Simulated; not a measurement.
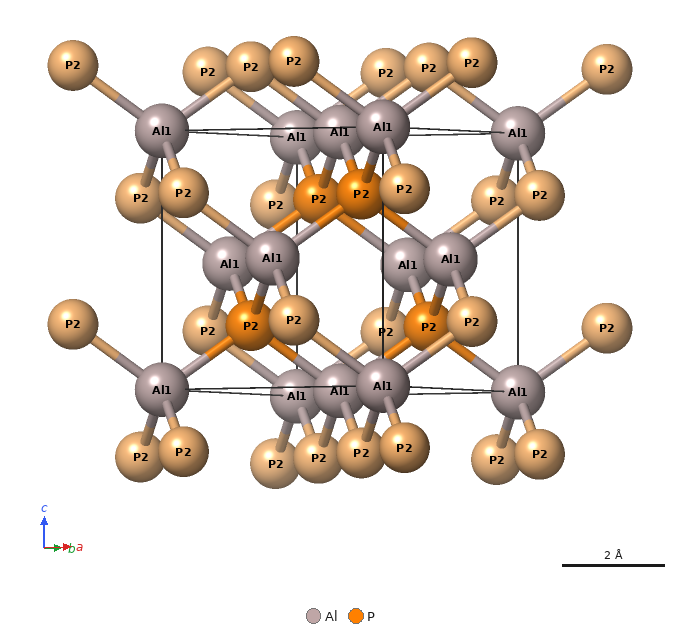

*The structure as given in the input (ball-and-stick view of the cell 4 times as large as that of the calculation, set on its symmetry axes, seen at an oblique angle; neighbours outside the cell are drawn fainter; atoms are numbered from 1 in the order of the input).*

Near neighbours in the crystal (not all of them lie inside the picture): Al has 4 P at 2.20 Å; P has 4 Al at 2.20 Å.

# AlP: geometry relaxation

- system: AlP (F-43m, 2 atoms in the cell)
- method: DFT PBEsol, scalar-relativistic, plane waves, PAW, no spin polarisation

The structure derives from an entry of the Crystallography Open Database. It belongs to a series of runs on one base structure; here: relaxed again at 30 GPa on a finer mesh. Figures and captions count atoms from 1; the log counts them from 0 in places.

Input file
```yaml
crystal:
  lattice:
    - [0.0, 2.5408606254, 2.5408606254]
    - [2.5408606254, 0.0, 2.5408606254]
    - [2.5408606254, 2.5408606254, 0.0]
  atoms:
    - { symbol: Al, position: [0.0, 0.0, 0.0] }
    - { symbol: P, position: [0.75, 0.75, 0.75] }
basis:
  ecutwfc: 420
kpoints:
  mp_grid: { grid: [10, 10, 10] }
hamiltonian:
  xc: pbesol
scf:
  occupations: { method: fixed }
output:
  forces: true
  stress: true
  eigenvalues: true
  write_density: true
  write_potential: true
  elf: true
  volumetric_format: npy
relax:
  adjacent_minimum: "off"
  f_tol: 0.001
  max_steps: 60
  cell: { stress_tol: 0.02, p_target: 30.0 }
```

Machine: 1 thread of Arm Neoverse V1, 112 GiB of memory available, shared host.

Launched with:
```bash
dft run input.yaml --threads 1 --pin off --max-ram 3072MiB --backend cpu --events-out ev --progress --plain --runs-dir out
```

What the program printed
```
Engine: dft, aarch64-unknown-linux-gnu
Pseudopotentials: kind: paw
Pseudopotential: Al, paw, valence charge 3, recommended cutoff 420 eV (normal), Al.paw
Pseudopotential: P, paw, valence charge 5, recommended cutoff 420 eV (normal), P.paw
Functional definition: PBEsol
  exchange = pbesol_x
  correlation = pbesol_c
Crystal: 2 atoms, lattice volume = 32.807 Å³
Basis set: ecut = 420 eV, 645 PW (Γ), exchange–correlation on 50×50×50 points (8 copies of the dense FFT grid, shifted against one another)
Bands: 8, of which v1, the nominal top of the filled ones, is band 4 counted from 1 (3 counted from 0)
Symmetry: 24 space group operations
Space group: F-43m (ITA 216), of the structure as read, at distance tolerance 3.2e-5 Å
k-points: 47 of 1000 (time reversal used)
Non-local potential: Al, projectors of the file, l = 0: 2, l = 1: 2, l = 2: 1
Non-local potential: P, projectors of the file, l = 0: 2, l = 1: 2, l = 2: 2
PAW form: soft (Blöchl's): semilocal exchange-correlation on the pseudo side does not see the compensation charge
PAW frozen core: Al, regenerated for the run's functional, and the local potential with it (the file was generated under x = pbe(κ = 0.804, μ = 0.2195149727645171), c = pbe(β = 0.06672455060314922))
PAW frozen core: P, regenerated for the run's functional, and the local potential with it (the file was generated under x = pbe(κ = 0.804, μ = 0.2195149727645171), c = pbe(β = 0.06672455060314922))
PAW one-centre angular grid: Al, 110 points (default); XC on 64 Gauss nodes
PAW one-centre angular grid: P, 110 points (default); XC on 64 Gauss nodes
Initial density: superposition of atomic densities (neutral atoms: chi_scale 0, normalization atom), corrected by the library's trained network
Initial wavefunctions: pseudopotential atomic-orbital guess
Functional: x = pbesol(κ = 0.804, μ = 0.12345679012345678), c = pbesol(β = 0.046)
SCF iter   1: F=—  HF=-1265.104697 eV  |F-HF|=—  |Δ(HF+E_count)|=         —  Δρ=3.19e-3  dr2=4.74e-3  ethr=1.77e-3  ⟨swp⟩=5.2  Hψ=2765  notcnv=0  defer=86
preconditioner: auto → none  [insulator: Δε(μ)=0.888 eV  Ē_g=10.951 eV  n_scr=8 (ndim 8)  ℏωp=18.3 eV  f_vac=0.000  ε∞_Penn≈3.8]
SCF iter   2: F=—  HF=-1265.103375 eV  |F-HF|=—  |Δ(HF+E_count)|=   1.32e-3  Δρ=1.03e-3  dr2=2.93e-4  ethr=5.93e-5  ⟨swp⟩=2.7  Hψ=989  notcnv=0  defer=87
SCF iter   3: F=—  HF=-1265.103399 eV  |F-HF|=—  |Δ(HF+E_count)|=   2.37e-5  Δρ=3.22e-4  dr2=1.97e-5  ethr=3.66e-6  ⟨swp⟩=2.0  Hψ=467  notcnv=0  defer=88
SCF iter   4: F=—  HF=-1265.103371 eV  |F-HF|=—  |Δ(HF+E_count)|=   2.75e-5  Δρ=2.77e-5  dr2=1.18e-7  ethr=2.46e-7  ⟨swp⟩=2.0  Hψ=536  notcnv=0  defer=80
iter 5 did not close the SCF: its close was put off for the readings that it lacked (scf_convergence_deferred on its scf_iter line)
SCF iter   5: F=-1265.103371 eV  HF=-1265.103371 eV  |F-HF|=1.53e-10  |Δ(HF+E_count)|=   6.34e-8  Δρ=1.74e-6  dr2=1.03e-9  ethr=1.48e-9  ⟨swp⟩=2.6  Hψ=562  notcnv=0  defer=80
SCF iter   6: F=-1265.103371 eV  HF=-1265.103371 eV  |F-HF|=2.59e-11  |Δ(HF+E_count)|=  1.84e-10  Δρ=4.31e-7  dr2=5.29e-11  ethr=1.28e-11  ⟨swp⟩=11.0  Hψ=3593  notcnv=0
SCF 1 converged in 6 iterations: F = -1265.103371 eV  dr2 = 5.29e-11
  greatest PAW one-centre occupation: 0.789 electrons in one spin orbital (limit 2), on the P atom at site 1 (counted from 0), in its partial waves of l = 0
relax step   1: F+E_penalty+E_count = -1265.10337150 eV  Δ(F+E_penalty+E_count) = +0.000e0 eV  max|allowed force component| = 1.203e-16 eV/Å  Δτ_max = 0.0000 Å  P = +29.983 GPa  Ω = 32.807 Å³  (6 SCF iters, dr2 threshold 1.00e-7 eV, accepted)
Initial density: handed on by an earlier stage of this run
Initial wavefunctions: pseudopotential atomic-orbital guess (no wavefunctions were taken with the density)
iter 1 solved again at ethr=1.63e-7 eV; its pass at ethr=3.10e-3 eV (dr2=1.30e-5 eV) is discarded
SCF iter   1: F=—  HF=-1265.103408 eV  |F-HF|=—  |Δ(HF+E_count)|=         —  Δρ=1.38e-6  dr2=6.28e-10  ethr=1.63e-7  ⟨swp⟩=3.2  Hψ=3928  notcnv=0  defer=92
eigensolver tolerance schedule: the retry pair's looser diagonalisation over-reported the residual by 20776.73 of it (diagonalisation noise at an unbounded share of the residual, at the tolerance the schedule requests for it); recorded, not acted on — ethr = c·dr2/N_el stays at c = 1.0e-1
preconditioner: auto → none  [insulator: Δε(μ)=0.932 eV  Ē_g=10.967 eV  n_scr=8 (ndim 8)  ℏωp=18.3 eV  f_vac=0.000  ε∞_Penn≈3.8]
SCF iter   2: F=—  HF=-1265.103371 eV  |F-HF|=—  |Δ(HF+E_count)|=   3.63e-5  Δρ=1.34e-6  dr2=7.71e-10  ethr=7.85e-12  ⟨swp⟩=3.7  Hψ=797  notcnv=0  defer=81
SCF iter   3: F=—  HF=-1265.103371 eV  |F-HF|=—  |Δ(HF+E_count)|=  2.12e-10  Δρ=8.26e-7  dr2=2.65e-10  ethr=7.85e-12  ⟨swp⟩=1.0  Hψ=380  notcnv=0  defer=81
SCF iter   4: F=—  HF=-1265.103371 eV  |F-HF|=—  |Δ(HF+E_count)|=  7.98e-11  Δρ=3.61e-7  dr2=4.51e-11  ethr=3.31e-12  ⟨swp⟩=2.0  Hψ=553  notcnv=0  defer=81
SCF iter   5: F=—  HF=-1265.103371 eV  |F-HF|=—  |Δ(HF+E_count)|=  1.09e-11  Δρ=1.76e-7  dr2=1.08e-11  ethr=1.00e-12  ⟨swp⟩=1.0  Hψ=379  notcnv=0  defer=81
SCF iter   6: F=-1265.103371 eV  HF=-1265.103371 eV  |F-HF|=1.59e-12  |Δ(HF+E_count)|=  3.18e-12  Δρ=8.03e-8  dr2=2.34e-12  ethr=1.00e-12  ⟨swp⟩=9.4  Hψ=3101  notcnv=0
SCF 2 converged in 6 iterations: F = -1265.103371 eV  dr2 = 2.34e-12
relax step   2: F+E_penalty+E_count = -1265.10337150 eV  Δ(F+E_penalty+E_count) = -1.091e-11 eV  max|allowed force component| = 1.295e-16 eV/Å  Δτ_max = 0.0000 Å  P = +29.983 GPa  Ω = 32.807 Å³  stress off target by 1.75e-2 GPa  SCF on the basis re-selected at this cell (its energy is not comparable with the rows above)  (6 SCF iters)
```

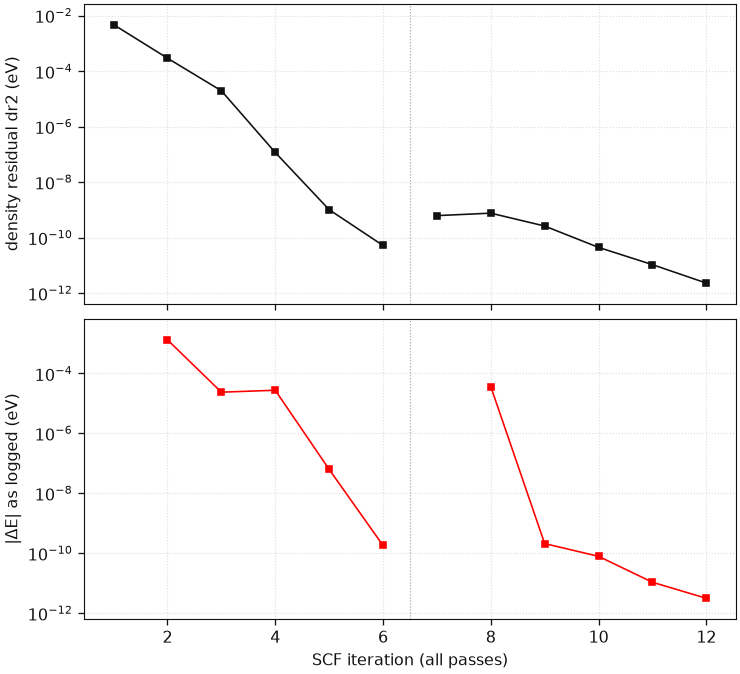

*Convergence of the self-consistent field: density residual dr2 and size of the energy change against the SCF iteration. The dotted lines part the SCF passes of the relaxation: geometry steps, rejected trials and re-solves on a re-selected basis.*

The passes take 6 and 6 iterations.

```
basis re-selected at this cell: Δ(F+E_penalty+E_count) = -1.091e-11 eV, ΔP = +0.000 GPa vs the last step (what re-selecting the basis moved, of the pressure what is left beyond the Pulay correction that the steps carried, after the strain that the cell walked since its last selection, with what the two solves' SCF thresholds leave and, on support functions, any second-order correction that the steps lacked; it is no measure of the basis error at this ecutwfc). This SCF's stress stands 1.75e-2 GPa from its target on what of the cell is left free (relax.cell.stress_tol is 2.00e-2 GPa) and its largest allowed force component is 1.30e-16 eV/Å (relax.f_tol is 1.00e-3 eV/Å): within both
SCF converged after 6 iterations
Free energy (F): -1265.103371 eV
Harris-Foulkes:  -1265.103371 eV  (|F-HF|=1.59e-12)
Internal energy: -1265.103371 eV  (E = F + TS)
E sigma→0 (E₀):  -1265.103371 eV
Fermi energy:    7.291185 eV
--- Per-component energies (eV) ---
  E_band       = 18.026520
  E_kinetic    = 101.500563
  E_local      = -66.226110  (includes V_loc(G=0)·N_el)
  E_nonlocal   = 47.558429
  E_hartree    = 20.753037
  E_xc         = -103.737049
  E_vxc        = -94.030453  (∫ρ·V_xc dr)
  E_paw        = -1010.072262  (= ΣΔE_a)
  E_vpaw       = -12.281987  (= ΣTr[D̂ρ^β])
  E_aug_tail   = -0.000000  (compensation charges beyond the density's cutoff)
  E_ewald      = -254.945213
  E_core_change = 0.065235  (= ΣΔE_core)
  E_smearing   = -0.000000  (= −TS)
  E_closure    = 0.000000  (closes the sum)
  Σ components = -1265.103371   (vs F -1265.103371, Δ=0.00e0)
--- Forces (eV/Å), atoms counted from 1 ---
  atom   1  Al    -0.00000000     0.00000000     0.00000000
  atom   2  P      0.00000000    -0.00000000     0.00000000
  max |Σ_I F_I| component: 1.11e-16 eV/Å
--- Stress (GPa, compression-positive) ---
       29.982533      -0.000000      -0.000000
        0.000000      29.982533       0.000000
       -0.000000       0.000000      29.982533
  P = ⅓ Tr σ = 29.9825 GPa (299.825 kbar)
--- Band table (eV; the first three rows and the last of 47) ---
  k-point 0: bands = ["-5.6147", "7.2912", "7.2912", "7.2912", "12.0691", "12.0691", "12.0691", "12.3672"]
  k-point 1: bands = ["-5.4745", "6.3577", "7.1701", "7.1701", "11.9333", "12.3076", "12.3076", "13.2183"]
  k-point 2: bands = ["-5.0648", "4.5642", "6.9026", "6.9026", "11.5348", "12.6611", "12.6611", "14.8687"]
  k-point 46: bands = ["-2.3282", "1.6595", "3.3317", "3.7166", "11.0018", "12.4934", "14.8654", "15.2174"]
--- Relaxed structure (1 steps of the walk, 1 accepted, 1 SCFs on fresh bases) ---
  F+E_penalty+E_count = -1265.10337150 eV   max|allowed force component| = 1.295e-16 eV/Å   (the final SCF, on the basis selected at the relaxed cell)
  cell:  # Å, volume = 32.8075 Å³
    - [0.0, 2.5408606254, 2.5408606254]
    - [2.5408606254, 0.0, 2.5408606254]
    - [2.5408606254, 2.5408606254, 0.0]
  atoms:
    - { symbol: Al, position: [0.0, 0.0, 0.0] }
    - { symbol: P, position: [0.7499999999999999, 0.7499999999999999, 0.7499999999999999] }
```

Trajectory as extended XYZ (Å, eV, eV/Å), 2 frames, from step=1 to step=2
```
2
Lattice="0.0000 2.5409 2.5409 2.5409 0.0000 2.5409 2.5409 2.5409 0.0000" Properties=species:S:1:pos:R:3:forces:R:3 step=1 energy=-1265.10337 pressure_GPa=29.98
Al    0.0000    0.0000    0.0000    0.0000   0.0000   0.0000
P     3.8113    3.8113    3.8113    0.0000   0.0000   0.0000
2
Lattice="0.0000 2.5409 2.5409 2.5409 0.0000 2.5409 2.5409 2.5409 0.0000" Properties=species:S:1:pos:R:3:forces:R:3 step=2 energy=-1265.10337 pressure_GPa=29.98
Al    0.0000    0.0000    0.0000    0.0000   0.0000   0.0000
P     3.8113    3.8113    3.8113    0.0000   0.0000   0.0000
```

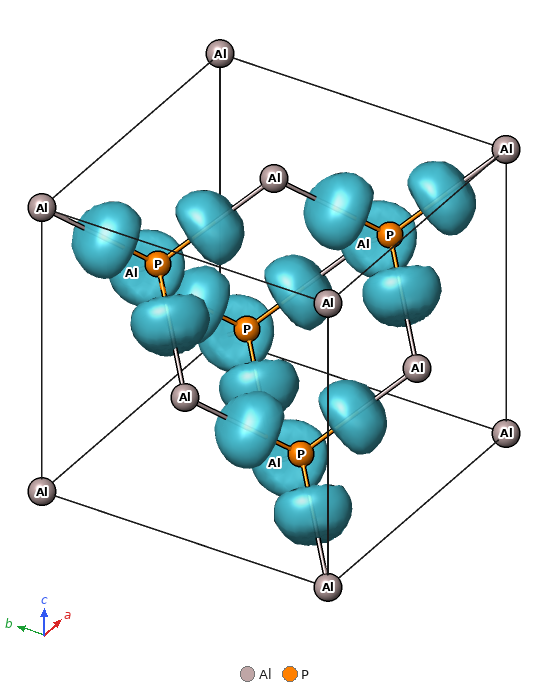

*Isosurface of the electron localisation function at 0.85 (cyan), seen at an oblique angle. Core shells and regions of very low density are left out. Sticks mark near contacts. The outline is the cell set on symmetry axes.*

Profiles from the grid: Al–P (2.20 Å): the ELF peaks at about 0.95 between the atoms, as expected for localised, shared-pair bonding. Core electrons are frozen (PAW), so the fields are smoothed inside the atomic spheres.

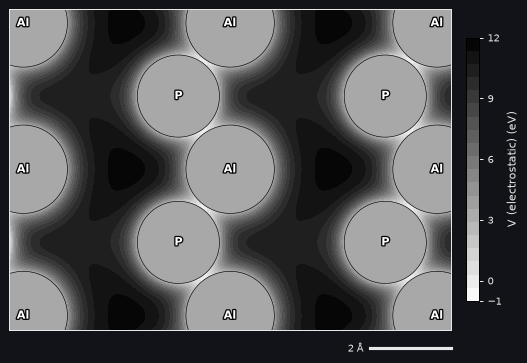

*Electrostatic potential (local pseudopotential plus Hartree) felt by an electron on the (101) plane of the conventional cell. Grey discs, where drawn, cover atomic cores.*

The section cuts through Al and P sites. Outside the cores the potential energy rises away from the atoms and is highest about 2.2 Å from the nearest atoms; outside the discs it spans about 12 eV, and its zero is arbitrary.

Key numbers

- outcome: converged
- space group (tolerance 0.01 Å): F-43m (216)
- electrons treated: 8
- free energy: −1265.1034 eV
- Fermi energy: 7.291 eV
- gap on the k-point mesh: 0.93 eV
- pressure: 29.98 GPa
- final volume: 32.81 Å³
- largest force (length of the vector) at the end: under 0.001 eV/Å
- final cell: a = 3.593 Å, b = 3.593 Å, c = 3.593 Å, α = 60.00°, β = 60.00°, γ = 60.00°
- wall time: 4 s
- peak memory: 0.28 GiB

The cell was relaxed to the target pressure of the input; what is minimised is then the enthalpy E + pV.
